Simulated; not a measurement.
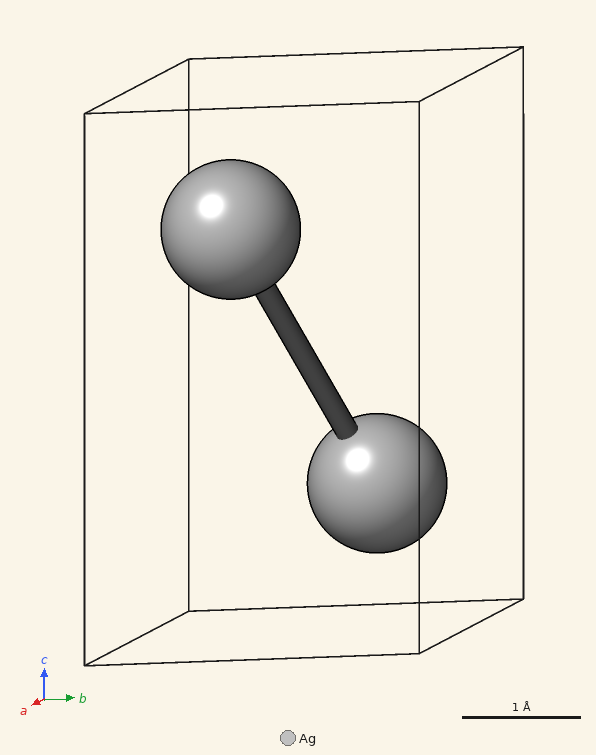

Crystal structure, ball-and-stick style, seen slightly off an axis. The conventional unit cell is outlined; an atom on or near a face, edge or corner is repeated at each equivalent position.

Contacts drawn as bonds: Ag–Ag up to 3.25 Å (cut-off distances).

The composition is Ag.

Which known structure type is this?

Hexagonal close-packed (Mg type).

How do the bonded atoms link up through the crystal?

The bonds build a three-dimensional framework.

The starting point was a structure as deposited in the Crystallography Open Database. Earlier steps of the study, as a rule a relaxation of our own, may have changed the cell and positions, so they can lie some per cent off the listed ones. A calculation with the program used it as input.

Cost: the r2SCAN single point behind this (8 atoms in its input) took 70 s (wall time) on 2 threads of AMD EPYC 7R43 (Zen 3), with a peak memory of 1.5 GiB. The host was shared, so the time is rough. The program was a development build.
